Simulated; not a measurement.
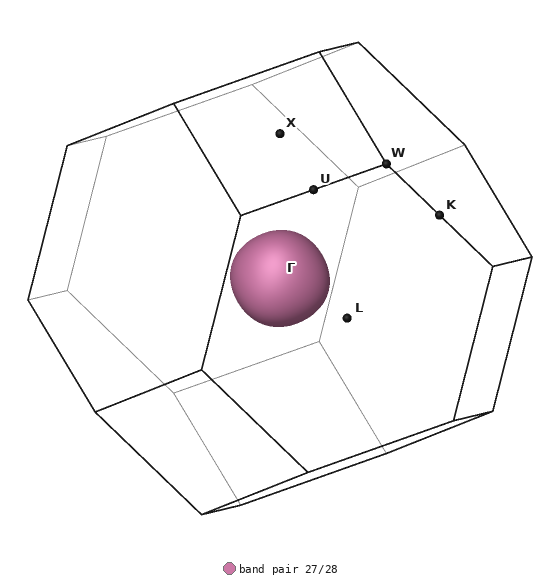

Constant-energy surfaces of CsI (space group Fm-3m, No. 225), 0.30 eV above the conduction-band minimum (one colour a band).

The calculation used an electronic-structure code, DFT PBE, spin-orbit coupling, plane waves, PAW; levels and slopes on a dense k mesh at the converged density. Non-magnetic. With an inversion centre and no moment every band is doubly degenerate; a pair is shown and named once. Mesh 26×26×26, interpolated with the band slopes. Unrelaxed database geometry. The cell comes from a database of computed structures, not from a measurement.

Masses come from a second pass at points close to the extrema; at the energies drawn a band may no longer be parabolic.

Q: Describe the band extrema that these surfaces surround.

A: Band pair 27/28 forms the conduction edge. Within this energy: one minimum at Γ, mass 0.35 mₑ in all directions. Further from the edge, not drawn: three equivalent minima at X, 0.59 eV above the edge, principal masses 0.46, 0.46 and 1.27 mₑ.

The run behind this (2 atoms in its input) needed 2.8 min (wall time) on one thread of AMD EPYC 9R45 (Zen 5), with a peak memory of 2.1 GiB. The command was `dft run input.yaml --threads 1 --pin off --max-ram 3072MiB --backend cpu --events-out ev --progress --plain --runs-dir out`. The host was shared, and the program was a development build.
